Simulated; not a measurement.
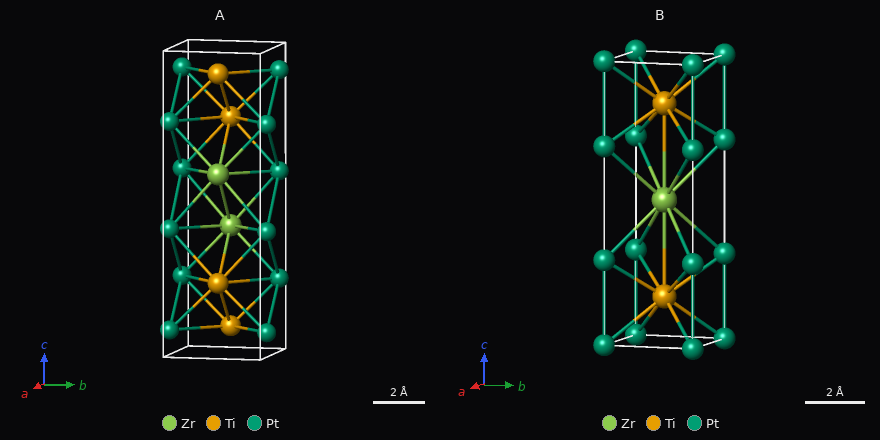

Two structures of ZrTi2Pt3, each relaxed to rest (conventional cells in solid outline, small ones repeated, not to one scale). Method: DFT PBE, scalar-relativistic, plane waves, PAW, without spin polarisation.

Identify the two structures.

Answer. A: 12 atoms a cell on a primitive orthorhombic lattice, Pmma. B: 6 atoms a cell on a primitive tetragonal lattice, P4/mmm.

Which has the lower energy, and by how much?

Answer. A is lower, by 20 meV/atom at this level of theory (energies at zero smearing). Volumes: A 16.5, B 17.0 Å³/atom.

Cost: of two timed runs behind this (PBE cell relaxation; inputs of 6 to 12 atoms), the shorter needed 97 s of wall time and the longer 30 min, on 2 threads of Arm Neoverse V1. The hosts were shared, and the program was a development build.
